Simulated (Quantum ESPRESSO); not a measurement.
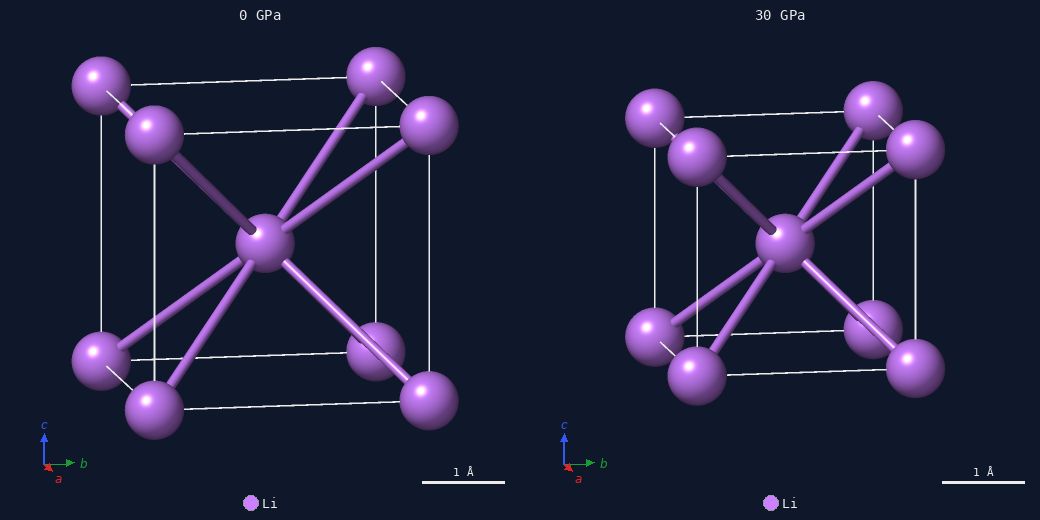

Li, body-centred cubic (W type), space group Im-3m (No. 229), relaxed (cell and atoms) under a series of hydrostatic pressures; the conventional cell is drawn at the lowest and the highest, to one scale (sticks follow a distance rule). The start was a measured structure from the Crystallography Open Database.

Alike in all runs: Quantum ESPRESSO 7.5; functional PBEsol; potentials SSSP 1.3 efficiency PBE; cutoff 857 eV; k mesh 11 × 11 × 11 on the run's cell of 1 atom; occupations fermi-dirac, width 0.05 eV; no spin polarisation; no spin-orbit coupling.

| pressure (GPa) | volume (Å³/atom) | a (Å) |
| --- | --- | --- |
| 0.0 | 20.245 | 3.434 |
| 2.0 | ? | ? |
| 5.0 | 15.893 | 3.168 |
| 10.0 | 13.804 | 3.022 |
| 20.0 | 11.513 | 2.845 |
| 30.0 | 10.178 | 2.730 |

Question: What equation of state do the given rows imply, and what volume does it predict for the missing row?

Answer: The fit gives V0 = 20.30 Å³/atom, B0 = 13 GPa and B0′ = 3.6, which puts the volume at 2.0 GPa at 17.96 Å³/atom. The run gave volume 17.982 Å³/atom; a 3.301 Å.

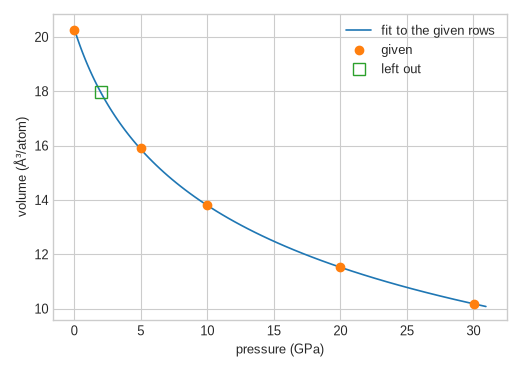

Volume against pressure, with the fit. The structure was kept in its own symmetry, so a change to another phase within this range wouldn't be seen.

Caveat: the potentials were made for another functional, which shifts forces and pressure.

Timing: 6 timed runs behind this (PBEsol cell relaxation) needed 23 to 31 s of wall time each (median 27 s), on one thread of Arm Neoverse V2. Launch command: `OMP_NUM_THREADS=1 pw.x -in pw.in > pw.out`. The hosts were shared with other jobs.
